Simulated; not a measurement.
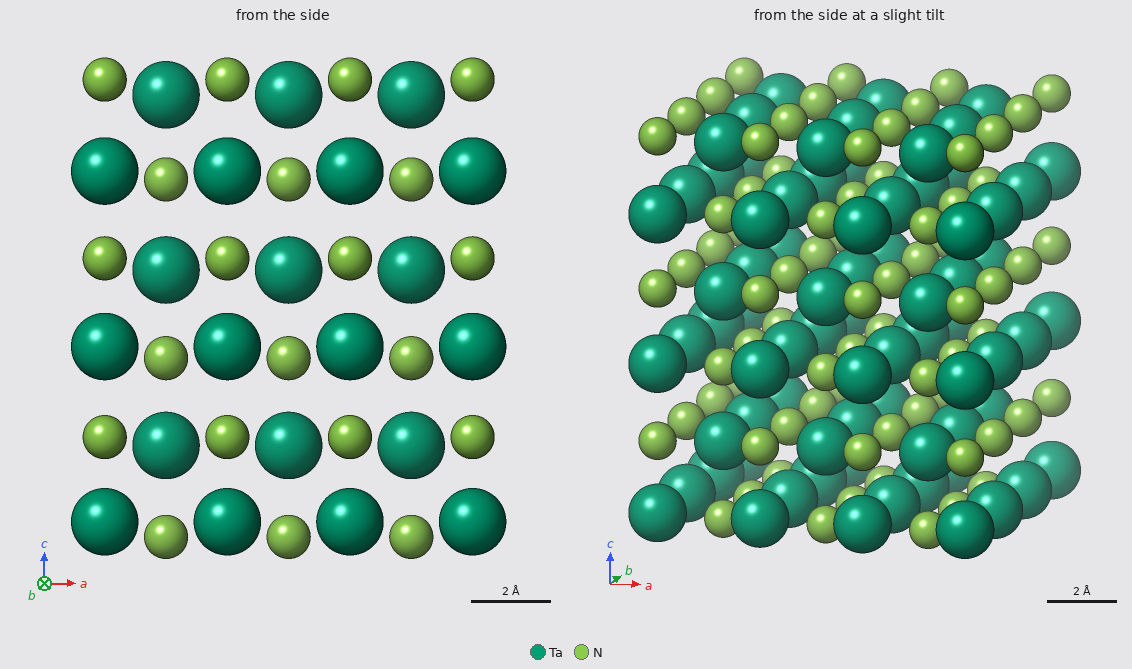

A spheres-only picture of a periodic slab, seen from the side and from the side at a slight tilt. The surface normal points up in side views; the vacuum is left out. 3×3 cells are drawn in the plane, with atoms at the edges repeated.

The cell holds 6 Ta, 6 N. The slab was cut from bulk TaN (Fm-3m).

### Read the thickness off the scale bar.

About 12 Å from the lowest to the highest atom.

### Index the surface.

(1 0 0).

Calculation details: DFT PBE, scalar-relativistic, plane waves, PAW; a 420 eV plane-wave basis, 11×11×1 k-mesh, Gaussian smearing of 0.1 eV, no spin polarisation.

### Give the work function of each face.

3.09 eV on both faces.

Origin of the cell: a structure based on an entry of the Crystallography Open Database, from which, or from its relaxed cell, a slab was cut. The atoms were relaxed in a fixed cell with the program, DFT PBE, scalar-relativistic, plane waves, PAW.

Cost: the PBE relaxation behind this (12 atoms in its input) took 4 min of wall time on one thread of AMD EPYC 7R43 (Zen 3), with a peak memory of 0.66 GiB. The host was shared, so the time is rough. The program was a development build.
